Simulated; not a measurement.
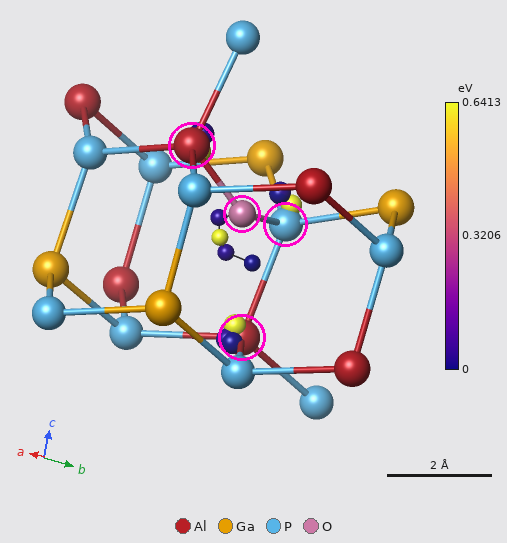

A nudged-elastic-band calculation for a defect cell of composition Al₄Ga₄P₈O (17 atoms in the cell). Images are numbered from 0 (start) to 4 (end). The start is drawn whole; smaller spheres mark the moving atoms (Al, P, O) in the later images, joined by lines and coloured by the energy of the image relative to the start. Style: ball-and-stick. Shown: the atoms within 4.7 Å of the middle of the path, from a free direction. The atoms that move most are ringed. Bonds to atoms that aren't drawn are left out.

Method: DFT PBE, scalar-relativistic, plane waves, PAW. Run with plane-wave cutoff 420 eV; k-point mesh 3 × 3 × 3; Gaussian smearing 0.02 eV; 3 movable images; climbing image.

**What moves, how far, and at what cost in energy?**

The O atom travels furthest, 1.05 Å from end to end, along [−1 0 −1], on a path that bends up to 0.63 Å away from the straight line. It doesn't move alone: P (0.65 Å) moves with it. The barrier is about 0.64 eV in both directions, with image 2 at the top; the ends have the same energy. The band converged in 9 iterations. The largest component of the band force went from 15 to 0.038 eV/Å. The climbing image converged on the top of the path. Its curvatures weren't checked.

Limits of the set-up: the periodic images lie only 7.8 Å apart, so the values are limited by the cell's size.

Cost: 6.1 min on 4 threads of Intel(R) Xeon(R) Platinum 8175M CPU @ 2.50GHz (Skylake/Cascade Lake) (shared host), peak memory 1.9 GiB.
